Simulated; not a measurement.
Input of the run:

```
crystal:
  lattice:
    - [5.6493066554, 0.0, 0.0]
    - [-2.8246533277, 4.8924430773, 0.0]
    - [0.0, 0.0, 4.5192912784]
  atoms:
    - { symbol: Ti, position: [0.3434149379, 0.171707469, 0.75] }
    - { symbol: Ti, position: [0.828292531, 0.171707469, 0.75] }
    - { symbol: Ti, position: [0.828292531, 0.6565850621, 0.75] }
    - { symbol: Ti, position: [0.6565850621, 0.828292531, 0.25] }
    - { symbol: Ti, position: [0.171707469, 0.828292531, 0.25] }
    - { symbol: Ti, position: [0.171707469, 0.3434149379, 0.25] }
    - { symbol: Si, position: [0.3333333333, 0.6666666667, 0.75] }
    - { symbol: Si, position: [0.6666666667, 0.3333333333, 0.25] }
basis:
  ecutwfc: 500
kpoints:
  mp_grid: { grid: [12, 12, 8] }
  band_path:
    path:
      - [[0.0, 0.0, 0.0], [0.5, 0.0, 0.0], [0.33333333, 0.33333333, 0.0], [0.0, 0.0, 0.0], [0.0, 0.0, 0.5], [0.5, 0.0, 0.5], [0.33333333, 0.33333333, 0.5], [0.0, 0.0, 0.5]]
      - [[0.5, 0.0, 0.5], [0.5, 0.0, 0.0]]
      - [[0.33333333, 0.33333333, 0.5], [0.33333333, 0.33333333, 0.0]]
    npoints: 14
hamiltonian:
  xc: r2scan
scf:
  occupations: { method: gaussian, width: 0.1 }
  n_extra_bands: 20
output:
  forces: true
  stress: true
  eigenvalues: true
  populations: true
  dos: { projected: true, de: 0.02, nscf_kmesh: { grid: [15, 15, 10] } }
  bader: true
  write_density: true
  write_potential: true
  elf: true
  volumetric_format: npy
```

Command:
```bash
dft run input.yaml --threads 1 --pin off --max-ram 2560MiB --backend cpu --events-out ev --progress --plain --runs-dir out
```

Predict the main features of the band structure and density of states. The path is Γ–M–K–Γ–A–L–H–A|L–M|H–K.

A metal: bands cross the Fermi level along this path. At M the nearest levels lie 0.76 eV below and 0.08 eV above the Fermi level. The density of states at the Fermi level isn't well fixed here: it changes fast, and within 0.3 eV it runs from 2.7 to 10 per eV and cell.

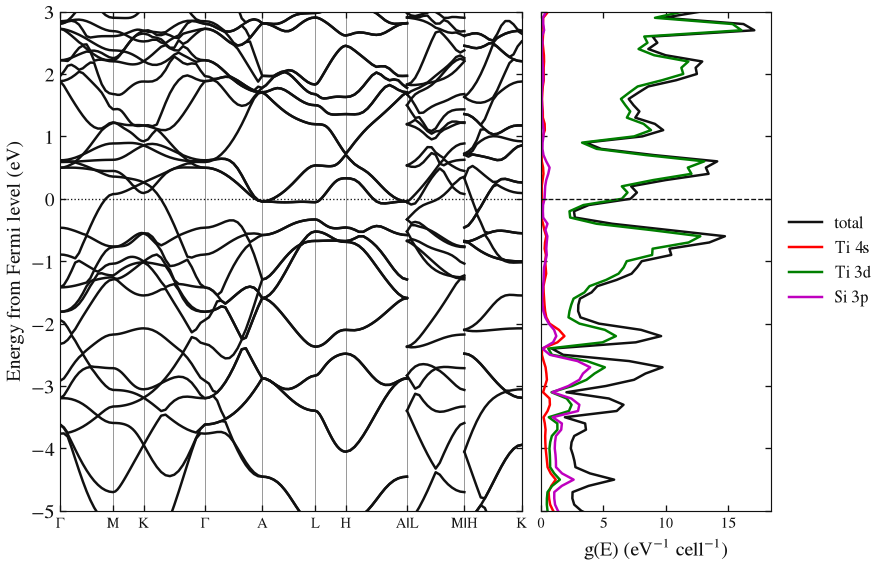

Band structure and density of states. Energies are counted from the Fermi level. The partial curves are projected on Löwdin-orthogonalised atomic shells.

Time and hardware: the r2SCAN single point behind this (8 atoms in its input) took 4.7 min of wall time on one thread of Intel Xeon at 2.7 GHz, with a peak memory of 1.4 GiB. The host was shared, so the time is rough. The program was a development build.
